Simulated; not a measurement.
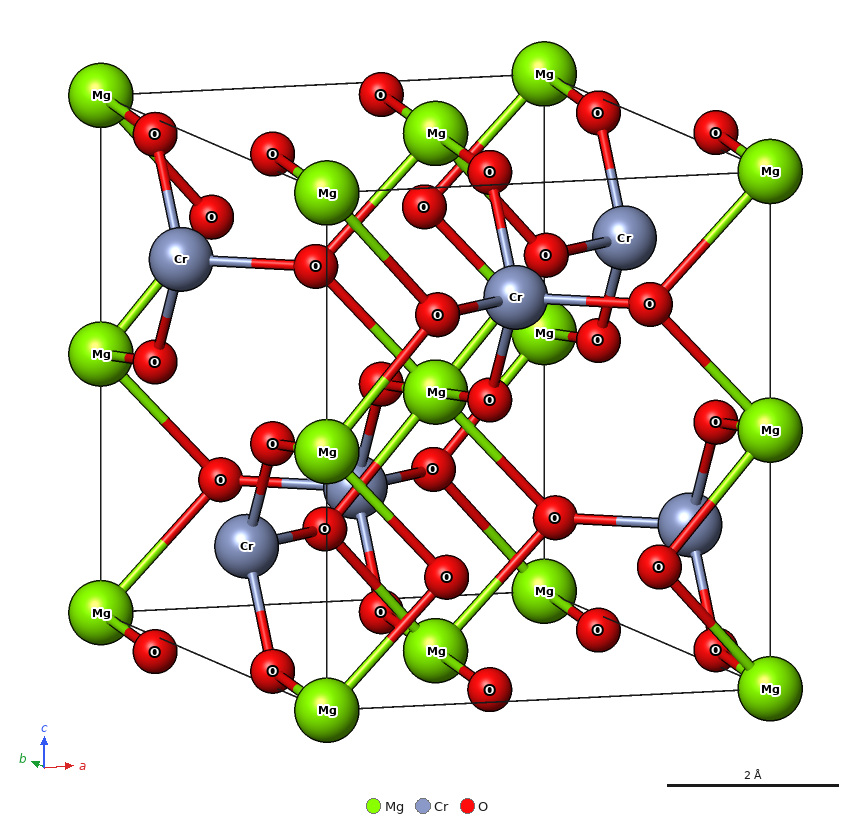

Shown here is a ball-and-stick view of the crystal, taken slightly off an axis. The conventional unit cell is drawn as a box.

The composition is MgCrO4.

### What surrounds each Mg atom?

Six O in an octahedral arrangement at about 2.0 to 2.1 Å.

### What does the coordination shell of Cr look like?

Four O in a tetrahedral arrangement at about 1.7 Å.

### How far does the bonding extend?

The bonds build a three-dimensional framework.

It goes back to a structure as deposited in the Crystallography Open Database. Earlier steps of the study may have refined or changed the cell and positions. A calculation with the program used it as input.

At this level of theory the cell isn't at rest (force components up to 1.3 eV/Å), so its distances can differ from those at equilibrium, the more so the softer the solid.

The run behind this (12 atoms in its input) took 40 s on 2 threads of Arm Neoverse V1, with a peak memory of 0.55 GiB. The host was shared, and the program was a development build.
